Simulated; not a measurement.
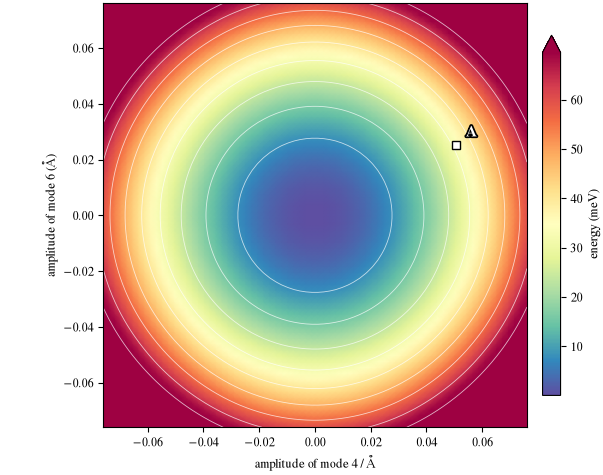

ZnSe (F-43m, No. 216; 2 atoms in the cell). 
- The energy is mapped over two normal modes frozen in (zone-centre modes of the 2-atom cell of this scan).
- First axis: amplitude of mode 4 (218 cm⁻¹), largest displacement. Second axis: amplitude of mode 6 (218 cm⁻¹), largest displacement.
- Nothing is relaxed (the cell and all other modes fixed).
- The grid has 7 × 7 points; 10 points were computed and 39 follow by symmetry.
- Points are written as (first, second).
- Energies: meV per cell, counted from the lowest grid point.
- These are results of an electronic-structure code, DFT LDA, scalar-relativistic, plane waves, PAW, not measurements. Settings: cutoff 520 eV, k-mesh 8×8×8, gaussian smearing 0.05 eV, no spin polarisation.

The picture shows a smooth colour map with a few white contour lines, one colour for all values above the top of the scale, the point A. Between grid points the surface is interpolated.

Question: Which way does the force act at A, and how strong is it?

Answer: A, at (0.051 Å, 0.025 Å), is not a stationary point. The computed force is 1100 meV for each Å towards smaller values of the first coordinate and 540 meV for each Å towards smaller values of the second coordinate.

PAW datasets: the set soft_1.

Run time: the run behind this (2 atoms in its input) took 6.7 min (wall time) on one thread of Arm Neoverse N1. Launch command: `dft run input.yaml --threads 1 --pin off --max-ram 2048MiB --backend cpu --events-out ev --progress --plain --runs-dir out`. The host was shared, and the program was a development build.
